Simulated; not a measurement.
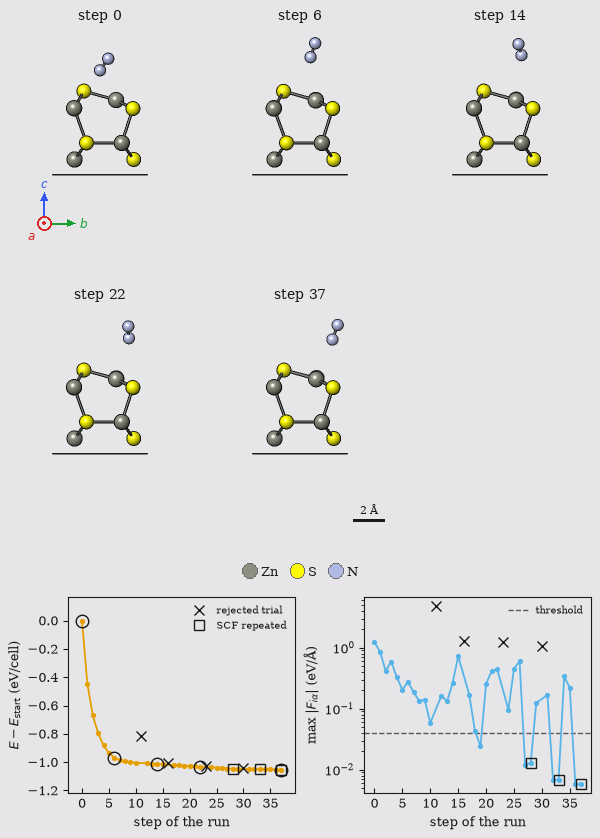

Frames of a constrained relaxation of a slab of composition Zn4S4N (cut from the P6_3mc phase), marked on the history of the run. The picture is a ball-and-stick view of the cell of the calculation, outlined in the plane, without the vacuum (origin shifted), seen along the a axis.

Case: 1 N2 a cell, tilted, over a hollow S-Zn site. The slab is the (1 0 0) face of ZnS with N2 on it. 8 atoms are held fixed.

Method: DFT PBE+D3(BJ), scalar-relativistic, plane waves, PAW. Settings: plane-wave cutoff 420 eV; k-point mesh 2 × 3 × 1; occupations gaussian; smearing width 0.05 eV; no spin polarisation; dipole correction; atoms relaxed in a fixed cell; force threshold 0.04 eV/Å; at most 100 steps.

> What happens along the run?

The energy falls by 1.052 eV per cell of the calculation in 30 accepted moves (37 points after the start). The largest force component left free by the constraints goes from 1.2 to 0.0058 eV/Å. The line search rejected the trial steps at points 11, 16, 23, 30 of the run, counted from 0. 3 steps only repeated the SCF at the same geometry. The forces were under the threshold at step 19 (counted from 0), but the run went on from there. The largest moves, 2.76 Å, are those of N atoms. By element the largest moves are N 2.76 Å, Zn 0.07 Å, S 0.01 Å. The cell stays as it was. Near-neighbour distances that change, for instance: S–Zn 2.268 → 2.275 Å, S–Zn 2.210 → 2.217 Å. From step 0 to 6: N atoms move most (1.12 Å), energy −0.968 eV per cell of the calculation. From step 6 to 14: an N atom moves most (0.92 Å), energy −45.3 meV per cell of the calculation. From step 14 to 22: an N atom moves most (1.00 Å), energy −21.2 meV per cell of the calculation. From step 22 to 37: an N atom moves most (1.04 Å), energy −17.6 meV per cell of the calculation.

| step | E − E(0), meV/atom | largest force component, eV/Å | note |
| --- | --- | --- | --- |
| 0 | 0.00 | 1.2280 |  |
| 1 | -24.77 | 0.8628 |  |
| 2 | -37.13 | 0.4149 |  |
| 3 | -44.19 | 0.5921 |  |
| 4 | -48.98 | 0.3262 |  |
| 5 | -51.97 | 0.2036 |  |
| 6 | -53.78 | 0.2782 |  |
| 7 | -54.80 | 0.1857 |  |
| 8 | -55.30 | 0.1350 |  |
| 9 | -55.57 | 0.1399 |  |
| 10 | -55.89 | 0.0583 |  |
| 11 | -45.44 | 4.8792 | rejected |
| 13 | -56.09 | 0.1321 |  |
| 14 | -56.29 | 0.2613 |  |
| 16 | -56.09 | 1.2770 | rejected |
| 17 | -56.65 | 0.1680 |  |
| 19 | -56.91 | 0.0243 |  |
| 20 | -57.09 | 0.2557 |  |
| 21 | -57.26 | 0.4137 |  |
| 23 | -57.11 | 1.2227 | rejected |
| 24 | -57.58 | 0.0964 |  |
| 26 | -57.75 | 0.6067 |  |
| 27 | -58.06 | 0.0120 |  |
| 28 | -58.06 | 0.0129 | same geometry, SCF repeated |
| 30 | -57.94 | 1.0528 | rejected |
| 31 | -58.28 | 0.1666 |  |
| 33 | -58.36 | 0.0069 | same geometry, SCF repeated |
| 34 | -58.39 | 0.3372 |  |
| 36 | -58.44 | 0.0057 |  |
| 37 | -58.44 | 0.0058 | same geometry, SCF repeated |

Limits of the set-up: the periodic images lie only 6.2 Å apart, so the values are limited by the cell's size.

Cost: the PBE+D3(BJ) relaxation behind this (18 atoms in its input) took 10 min (wall time) on 4 threads of Arm Neoverse V2, with a peak memory of 1.9 GiB. Launch command: `dft run input.yaml --threads 4 --pin off --max-ram 10240MiB --backend cpu --events-out ev --progress --plain --runs-dir out`. The host was shared, so the time is rough. The program was a development build.
